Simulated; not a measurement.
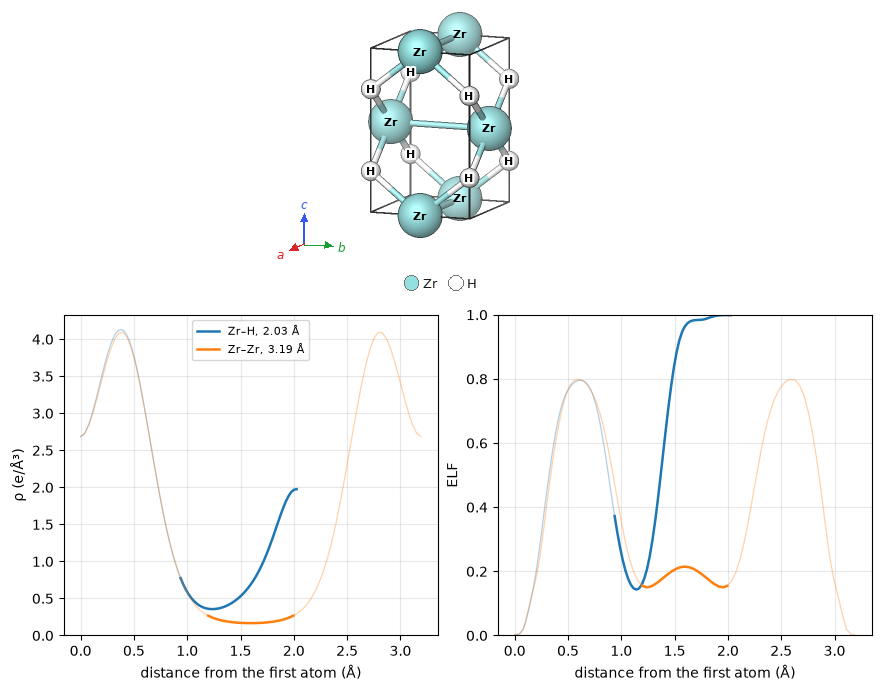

Figure. ZrH. Valence electron density and ELF along straight lines between neighbouring atoms. Thin, pale parts lie inside the atomic spheres. The structure is drawn too.

Space group P4₂/mmc.

All numbers below come from an electronic-structure code, DFT PBEsol, scalar-relativistic, plane waves, PAW.

The density is the valence pseudo-density of a PAW calculation; it isn't the true density close to the nuclei.

The calculation's input:

```
crystal:
  lattice:
    - [3.1902763251, 0.0, 0.0]
    - [0.0, 3.1902763251, 0.0]
    - [0.0, 0.0, 4.990507282]
  atoms:
    - { symbol: Zr, position: [0.0, 0.5, 0.0] }
    - { symbol: Zr, position: [0.5, 0.0, 0.5] }
    - { symbol: H, position: [0.0, 0.0, 0.75] }
    - { symbol: H, position: [0.0, 0.0, 0.25] }
basis:
  ecutwfc: 420
kpoints:
  mp_grid: { grid: [14, 14, 8] }
hamiltonian:
  xc: pbesol
scf:
  occupations: { method: fermi_dirac, width: 0.15 }
output:
  forces: true
  stress: true
  eigenvalues: true
  write_density: true
  write_potential: true
  elf: true
  volumetric_format: npy
relax:
  adjacent_minimum: "off"
  f_tol: 0.001
  max_steps: 60
  cell: { stress_tol: 0.01 }
```

Launched as:

```sh
dft run input.yaml --threads 1 --pin off --max-ram 2560MiB --backend cpu --events-out ev --progress --plain --runs-dir out
```

Below, planes, directions and counts refer to the conventional cell (a = 3.19 Å, b = 3.19 Å, c = 5.00 Å, α = 90.00°, β = 90.00°, γ = 90.00°).

The fields are those of the relaxed geometry.

> Compare the contacts.

Zr–H (2.03 Å): ρ at the midpoint is about 0.56 e/Å³; the ELF climbs to about 1 towards the hydrogen.
Zr–Zr (3.19 Å): the density is about 0.17 e/Å³ at the midpoint; the ELF is about 0.20 at the midpoint; no shared electron pair shows on this line.

A run of the PBEsol cell relaxation behind this (4 atoms in its input) took 30 s on one thread of Intel Xeon Platinum 8488C (Sapphire Rapids). The host was shared, so the time is rough. The program was a development build.
